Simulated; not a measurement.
Given this structure:

```cif
data_structure
_symmetry_space_group_name_H-M 'P 1'
_symmetry_Int_Tables_number 1
_cell_length_a 4.8857
_cell_length_b 5.7479
_cell_length_c 6.6101
_cell_angle_alpha 90.000
_cell_angle_beta 90.000
_cell_angle_gamma 90.000
_cell_volume 185.63
loop_
_atom_site_label
_atom_site_type_symbol
_atom_site_fract_x
_atom_site_fract_y
_atom_site_fract_z
_atom_site_occupancy
Cd1 Cd 0.00000 0.00000 0.00000 1
Se1 Se 0.50000 0.00000 0.00000 1
Cd2 Cd 0.00000 0.50000 0.50000 1
Se2 Se 0.50000 0.50000 0.50000 1
Cd3 Cd 0.50000 0.00000 0.50000 1
Se3 Se 0.00000 0.00000 0.50000 1
Cd4 Cd 0.50000 0.50000 0.00000 1
Se4 Se 0.00000 0.50000 0.00000 1
```

Characterise the structure given above.

Answer. Formula: CdSe. Symmetry: Fmmm (No. 69), face-centred orthorhombic lattice. Cell content 4 Cd, 4 Se; Z = 4. The polyhedra are CdSe4 squares; they share corners and edges. Around each Cd lie four Se in a distorted square planar arrangement at 2.44 to 2.87 Å. Around each Se lie four Cd in a distorted square planar arrangement at 2.44 to 2.87 Å. The contacts within bonding distance build CdSe layers parallel to (001).

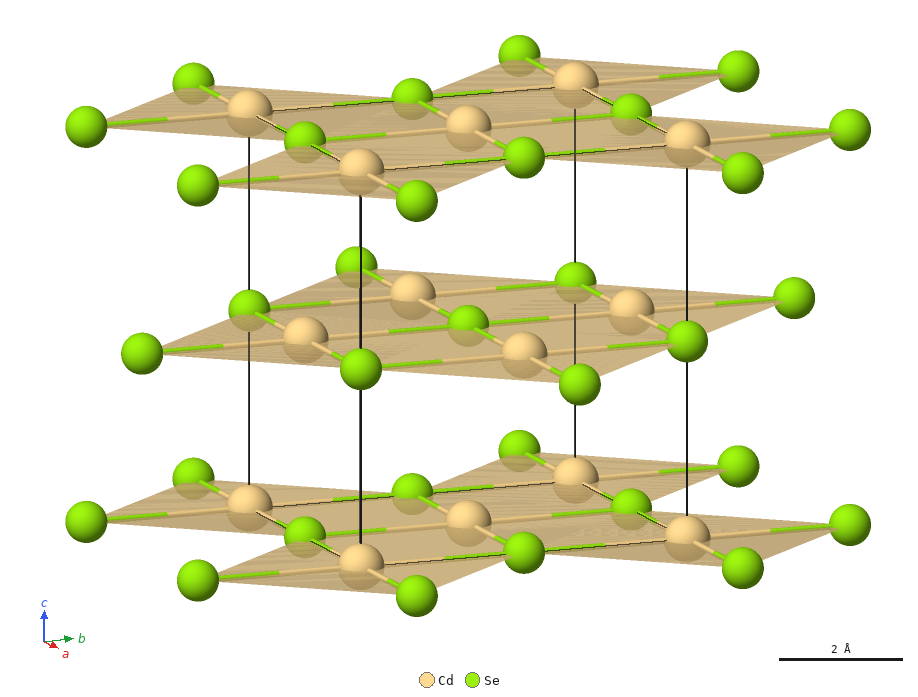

Crystal structure, polyhedral style, seen slightly off an axis. The wireframe shows the conventional unit cell. A few atoms beyond the faces are included.

The starting point was a structure listed in the Materials Project. The cell was then strained or its atoms displaced on purpose. It was run through an electronic-structure code as a DFT input.

At this level of theory the cell isn't at rest (compressed, at 7 GPa), so its distances can differ from those at equilibrium, the more so the softer the solid.

Time and hardware: the PBEsol single point behind this (2 atoms in its input) took 26 s of wall time on one thread (processor not recorded). The command was `dft run input.yaml --threads 1 --pin off --max-ram 1228MiB --backend cpu --events-out ev --progress --plain --runs-dir out`. The program was a development build.
